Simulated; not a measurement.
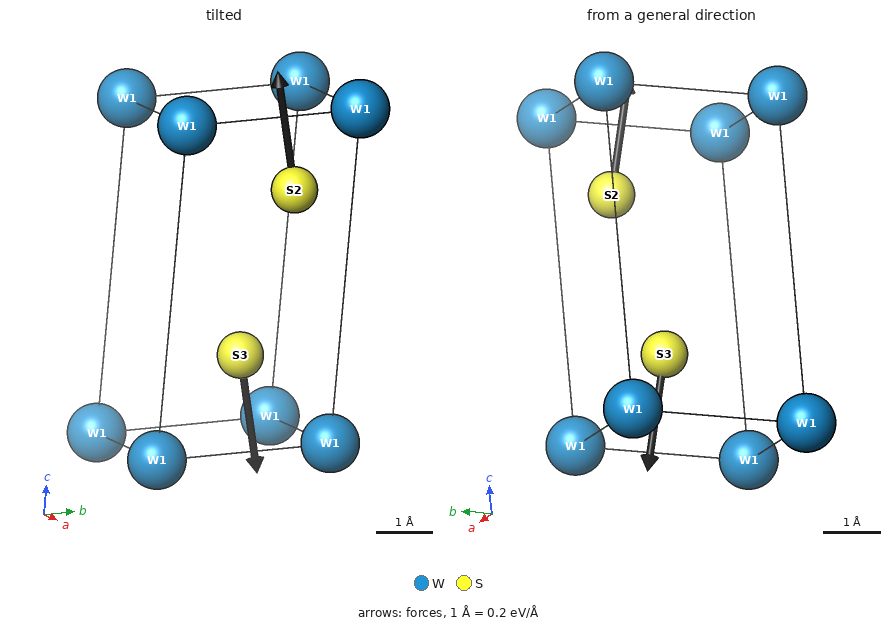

Shown here is a spheres-only view of the crystal, taken slightly off an axis and from a general direction. The frame is the cell (the run's own, in a reduced setting); atoms at its boundary are shown with their periodic copies. The arrows are the computed forces on the atoms.

System: WS$_{2}$. Run with DFT, HSE06, plane waves, PAW and these settings: a 420 eV plane-wave basis, k-points about 0.58 Å⁻¹ apart, no spin polarisation.

Q: Are the forces small enough to call this converged?

A: No. The atoms still feel forces of up to about 0.36 eV/Å, far above a usual threshold of 0.01 to 0.03 eV/Å.

Q: On which atom is the force largest?

A: S2 and S3, about 0.36 eV/Å.

The initial geometry was a structure as deposited in the Crystallography Open Database. Earlier steps of the study may have refined or changed the cell and positions. The program was used for an electronic-structure calculation on it.

The HSE06 single point behind this (3 atoms in its input) took 8.1 s of wall time on 4 threads of Intel Xeon 6975P-C (Granite Rapids). The host was shared, so the time is rough. The program was a development build.
